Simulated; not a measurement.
**CdTe: a failed or faulty run and its cure**

System: CdTe (2 atoms in the cell).
Method of run 1: DFT, LDA, plane waves, PAW.

The structure derives from an entry of the Crystallography Open Database. Text and figures count atoms from 1; the logs count them from 0 in places.

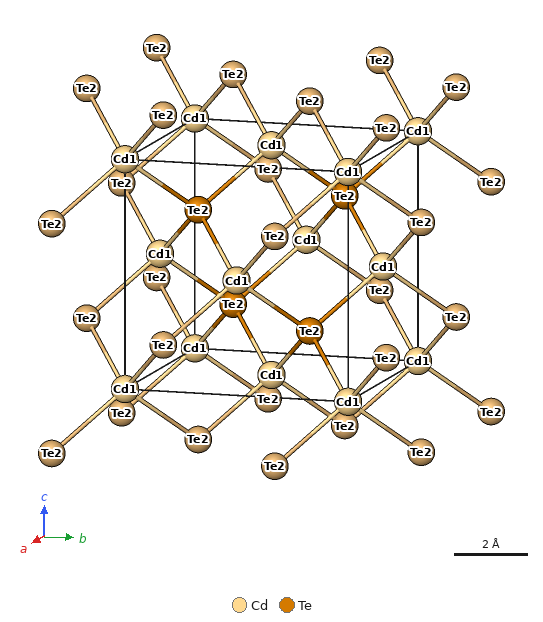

**Figure 1.** The structure (ball-and-stick view of the cell 4 times as large as that of the calculation, set on its symmetry axes, seen slightly off an axis; neighbours outside the cell are drawn fainter; atoms are numbered from 1 in the order of the input). Near neighbours in the crystal (not all of them lie inside the picture): Cd has 4 Te at 2.79 Å; Te has 4 Cd at 2.79 Å.

Input, run 1:
```yaml
crystal:
  lattice:
    - [0.0, 3.2255611129, 3.2255611129]
    - [3.2255611129, 0.0, 3.2255611129]
    - [3.2255611129, 3.2255611129, 0.0]
  atoms:
    - { symbol: Cd, position: [0.0, 0.0, 0.0] }
    - { symbol: Te, position: [0.75, 0.75, 0.75] }
basis:
  ecutwfc: 420
kpoints:
  mp_grid: { grid: [8, 8, 8] }
hamiltonian:
  xc: lda
scf:
  max_iter: 80
output:
  forces: true
  eigenvalues: true
  stress: true
```

Command:
```bash
dft run input.yaml --threads 1 --pin off --max-ram 3072MiB --backend cpu --events-out ev --progress --plain --runs-dir out
```

Hardware: 1 thread of AMD EPYC (Zen 3), 189 GiB of memory available, shared host.

Output (run 1):
```
Error: YAML parse error: `scf.occupations.method` is required: fixed only where the cell keeps a band gap throughout the run, explicit beside scf.occupations.values (under evaluate: without them), else a smearing such as fermi_dirac (scf.occupations.width is optional; its entry in the input reference gives the default)
```

What should be changed in this input?

Answer. This input holds a deliberate fault: no occupation method (`scf.occupations`). The program refused the input: “YAML parse error: `scf.occupations.method` is required: fixed only where the cell keeps a band gap throughout the run, explicit beside scf.occupations.values (under evaluate: without them), else a smearing such as fermi_dirac (scf.occupations.width is optional; its entry in the input reference gives the default)”

A run of the same system that converges differs from this input as follows (lines with − go, lines with + come):
```diff
-  max_iter: 80
+  occupations: { method: fixed }
```

Output, shortened to warnings, some set-up lines, iterations and results (run 2):
```
Basis set: ecut = 420 eV, 1363 PW (Γ)
Symmetry: 24 space group operations
k-points: 29 of 512 (time reversal used)
Initial density: superposition of atomic densities (neutral atoms: chi_scale 0, normalization atom), corrected by the library's trained network
[...]
SCF iter   1: F=—  HF=-14945.814866 eV  |F-HF|=—  |Δ(HF+E_count)|=         —  Δρ=6.58e-3  dr2=2.22e-2  ethr=1.77e-3  ⟨swp⟩=4.9  Hψ=2467  notcnv=0  defer=51
SCF iter   2: F=—  HF=-14945.807334 eV  |F-HF|=—  |Δ(HF+E_count)|=   7.53e-3  Δρ=2.11e-3  dr2=1.29e-3  ethr=6.17e-5  ⟨swp⟩=3.4  Hψ=1471  notcnv=0  defer=54
SCF iter   3: F=—  HF=-14945.807243 eV  |F-HF|=—  |Δ(HF+E_count)|=   9.06e-5  Δρ=1.02e-3  dr2=3.12e-4  ethr=3.60e-6  ⟨swp⟩=2.0  Hψ=933  notcnv=0  defer=53
SCF iter   4: F=—  HF=-14945.807250 eV  |F-HF|=—  |Δ(HF+E_count)|=   7.06e-6  Δρ=3.26e-4  dr2=7.36e-5  ethr=8.65e-7  ⟨swp⟩=2.0  Hψ=911  notcnv=0  defer=53
SCF iter   5: F=—  HF=-14945.807236 eV  |F-HF|=—  |Δ(HF+E_count)|=   1.39e-5  Δρ=2.30e-5  dr2=3.00e-7  ethr=2.04e-7  ⟨swp⟩=2.1  Hψ=906  notcnv=0  defer=37
SCF iter   6: F=-14945.807236 eV  HF=-14945.807236 eV  |F-HF|=2.02e-8  |Δ(HF+E_count)|=   1.41e-7  Δρ=7.22e-6  dr2=2.40e-8  ethr=2.78e-10  ⟨swp⟩=8.0  Hψ=3284  notcnv=0
SCF 1 converged in 6 iterations: F = -14945.807236 eV  dr2 = 2.40e-8
SCF converged after 6 iterations
Free energy (F): -14945.807236 eV
Harris-Foulkes:  -14945.807236 eV  (|F-HF|=2.02e-8)
Internal energy: -14945.807236 eV  (E = F + TS)
E sigma→0 (E₀):  -14945.807236 eV
Fermi energy:    7.337837 eV
--- Per-component energies (eV) ---
  E_band       = -794.205957
  E_kinetic    = 687.141446
  E_local      = -5401.093480  (includes V_loc(G=0)·N_el)
  E_nonlocal   = -263.909818
  E_hartree    = 2717.145292
  E_xc         = -299.279600
  E_vxc        = -326.175570  (∫ρ·V_xc dr)
  E_paw        = -8457.720068  (= ΣΔE_a)
  E_vpaw       = -924.468520  (= ΣTr[D̂ρ^β])
  E_aug_tail   = -0.000184  (compensation charges beyond the density's cutoff)
  E_ewald      = -3929.536055
  E_core_change = 1.445230  (= ΣΔE_core)
  E_smearing   = -0.000000  (= −TS)
  E_closure    = 0.000000  (closes the sum)
  Σ components = -14945.807236   (vs F -14945.807236, Δ=0.00e0)
--- Forces (eV/Å), atoms counted from 1 ---
  atom   1  Cd    -0.00000000     0.00000000    -0.00000000
  atom   2  Te     0.00000000    -0.00000000     0.00000000
  max |Σ_I F_I| component: 1.50e-16 eV/Å
--- Stress (GPa, compression-positive) ---
       -0.872561       0.000000      -0.000000
       -0.000000      -0.872561       0.000000
       -0.000000       0.000000      -0.872561
  P = ⅓ Tr σ = -0.8726 GPa (-8.726 kbar)
```

The two runs side by side:

| quantity | run 1 | run 2 |
| --- | --- | --- |
| outcome | refused | converged |
| free energy per atom (eV) | – | −7472.9036 |
| gap on the mesh (eV) | – | 0.55 |
| pressure (GPa) | – | −0.87 |
| volume per atom (Å³) | – | 33.56 |
| largest force (eV/Å) | – | 0.000 |
| SCF iterations | – | 6 |
| irreducible k-points | – | 29 |
| plane waves at Γ | – | 1363 |
